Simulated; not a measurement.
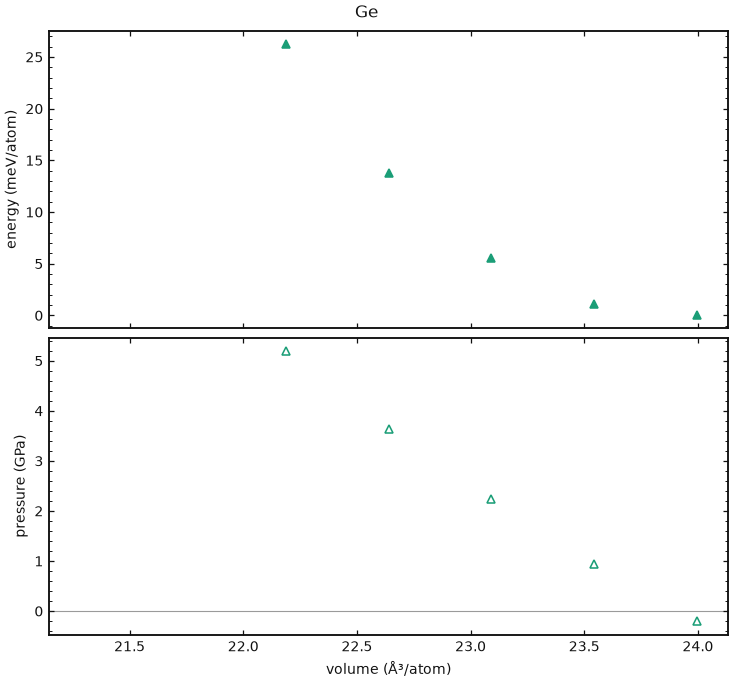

Plotted: energy and pressure against volume for Ge, space group Fd-3m (No. 227).

Cell as given: a = 4.001 Å, b = 4.001 Å, c = 4.001 Å, α = 60.00°, β = 60.00°, γ = 60.00°; 2 atoms.

Method: plane-wave DFT, no spin polarisation; energies at scaled volumes of the given cell, shape and fractions fixed, counted from the fit's minimum, third-order Birch-Murnaghan fit. Level: PBE.

| setting | value |
| --- | --- |
| k mesh | 8×8×8 |
| occupations | Fermi–Dirac |
| smearing width | 0.05 eV |
| potentials | built-in PAW |
| wave cutoff | 420 eV |
| density cutoff | 1680 eV |

The points at volume 21.28 Å³/atom and 21.73 Å³/atom are left out of the plot. What values does the calculation give there?

```csv
volume (Å³/atom),energy (meV/atom),pressure (GPa)
21.28,65.92,9.01
21.73,43.37,6.99
```

Limits of the calculation: the fit and the printed pressures may not fully agree, or the minimum may lie near the end of the range.

Run time: a run of the PBE equation of state behind this (2 atoms in its input) took 11 s of wall time on one thread of Intel Xeon at 2.3 GHz. The host was shared, and the program was a development build.
